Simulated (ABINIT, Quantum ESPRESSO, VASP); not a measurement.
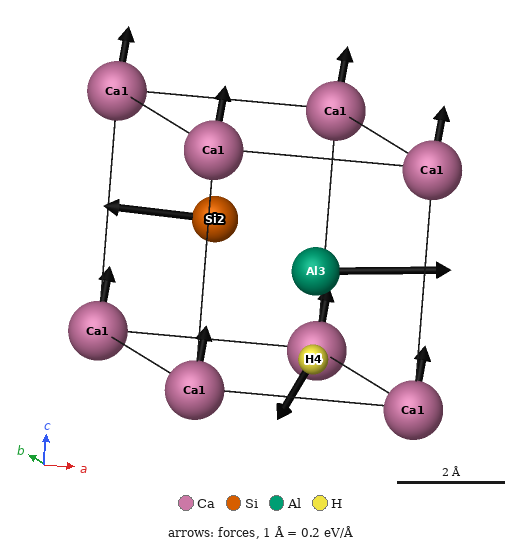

CaAlSiH (4 atoms) with its atoms moved off their places at random, by some hundredths of an ångström. The arrows are the forces from VASP (PBE potentials, release 64 Ca_sv, Si, Al, H). The parent cell is a structure listed in the Materials Project. It needn't be the stable form of this composition.

```
Ca Si Al H
1.0
     4.14328    0.00000    0.00000
    -2.07164    3.58819    0.00000
     0.00000    0.00000    4.69823
Ca Si Al H
1 1 1 1
Direct
  0.99552 0.99427 0.99366
  0.33654 0.66827 0.56827
  0.65892 0.33349 0.46045
  0.67816 0.33198 0.09482
```

The same cell was run in three programs or potential sets. Alike in all runs: functional PBE; k mesh 8 × 8 × 6 on the run's cell of 4 atoms; occupations fermi-dirac, width 0.05 eV; no spin polarisation; no spin-orbit coupling. The table gives the size of the force on each atom, with the net force on the cell removed.

```tsv
program	force on Ca1 (eV/Å)	force on Si2 (eV/Å)	force on Al3 (eV/Å)	force on H4 (eV/Å)
VASP (PBE potentials, release 64 Ca_sv, Si, Al, H)	0.144	0.347	0.427	0.226
ABINIT (JTH PAW PBE v2.0)	0.138	0.348	0.430	0.234
Quantum ESPRESSO (SSSP 1.3 efficiency)	?	?	?	?
```

> Estimate the row of Quantum ESPRESSO (SSSP 1.3 efficiency).

0.139 eV/Å on Ca1, 0.349 eV/Å on Si2, 0.429 eV/Å on Al3 and 0.233 eV/Å on H4. The medians of the other rows are 0.141, 0.347, 0.428, 0.230 eV/Å.

> How well do the programs agree?

The force on Al3, the largest, spans 0.427 to 0.430 eV/Å. Against the median force vectors, the rows deviate by 0.002 eV/Å rms as a rule, and VASP (PBE potentials, release 64 Ca_sv, Si, Al, H) most, by 0.007 eV/Å. With one functional throughout, the spread comes from potentials, basis sets and numerical settings. Deviations count direction as well as size.

Wall-clock times with 4 atoms in the input: PBE single point in Quantum ESPRESSO, 3.4 min on one thread of Arm Neoverse V1. The hosts were shared with other jobs, which can slow a run. The version of Quantum ESPRESSO was 7.5.
